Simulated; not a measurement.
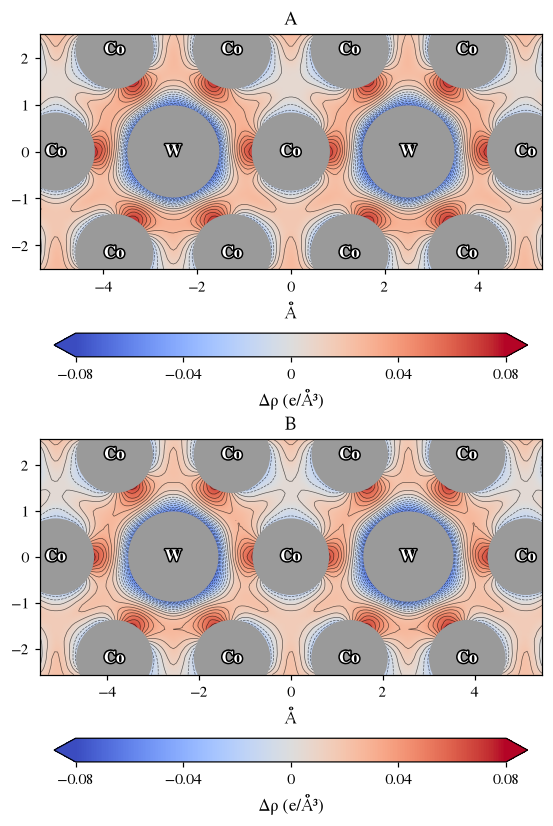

Co3W: deformation density on the (001) plane of the conventional cell at two volumes, with the same fractional coordinates and one colour scale. Grey discs cover the cores. Panel A has 94 % of the volume of panel B.

Space group P6_3/mmc; not relaxed (largest force 0.7 eV/Å); spin-polarised.

Method: DFT LDA, scalar-relativistic, plane waves, PAW.

### How do bonds, bonding charge and pressure respond to this change of volume?

From B to A, Co–W goes from 2.53 to 2.48 Å, and Δρ at its midpoint from +0.039 to +0.042 e/Å³.
- From B to A, Co–Co goes from 2.54 to 2.49 Å, and Δρ at its midpoint from +0.019 to +0.02 e/Å³.
- The pressure is −19 GPa in B and −2 GPa in A.
- The rearranged charge is 0.16 e an atom in B and 0.17 e in A.
- The net moment is 1.77 μB a cell in B and 1.44 μB in A.
- The scaled cell isn't relaxed: forces reach 0.9 eV/Å.

Run times: 52 s (base cell) and 51 s (scaled cell), on 2 threads of AMD EPYC 9R45 96-Core Processor (Zen 5), with other jobs on the host.
